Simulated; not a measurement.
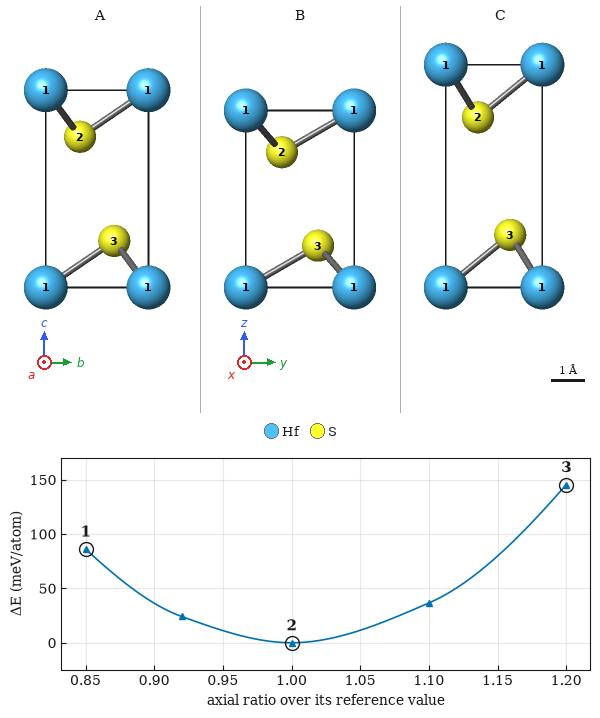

A scan of solid HfS₂ (P-3m1): the ratio of the cell's length along z to its lengths across, counted as 1 for the reference, is changed at fixed volume (a c/a path), with the atoms kept at their fractional coordinates. x, y and z are the Cartesian axes of the input. The frames are shuffled; the numbered points of the plot belong to them. A ball-and-stick model of the cell of the calculation, repeated 2 × 1 × 1 with one cell outlined, seen along the a axis.

The calculation used DFT r2SCAN, scalar-relativistic, plane waves, PAW. Set-up: plane-wave cutoff 500 eV; k-point mesh 9 × 9 × 6; occupations gaussian; smearing width 0.05 eV; no spin polarisation. Energies (free energies at the smearing named) are counted from the cell as listed in its source, which wasn't relaxed.

Which frame belongs to which numbered point?

Point 1 is frame B (the relative ratio 0.85, 86.2 meV/atom); 2 is frame A (the relative ratio 1.00, 0.0 meV/atom); 3 is frame C (the relative ratio 1.20, 145.5 meV/atom). Of the computed points the lowest is at the relative ratio 1.00, 0.0 meV/atom. The end points stand at 86.2 meV/atom (0.85) and 145.5 meV/atom (1.20). The unrelaxed reference is under a pressure of 0.7 GPa. The distortion keeps the space group P-3m1. At the relative ratio 1.20 the cell of the drawing goes a 3.640 → 3.425 Å, b 3.640 → 3.425 Å, c 6.056 → 6.838 Å.

Cost: 5 of the runs behind this (r2SCAN single point; inputs of 3 atoms) took 13 to 17 s of wall time each (median 14 s), on one thread (processor not recorded). The program was a development build.
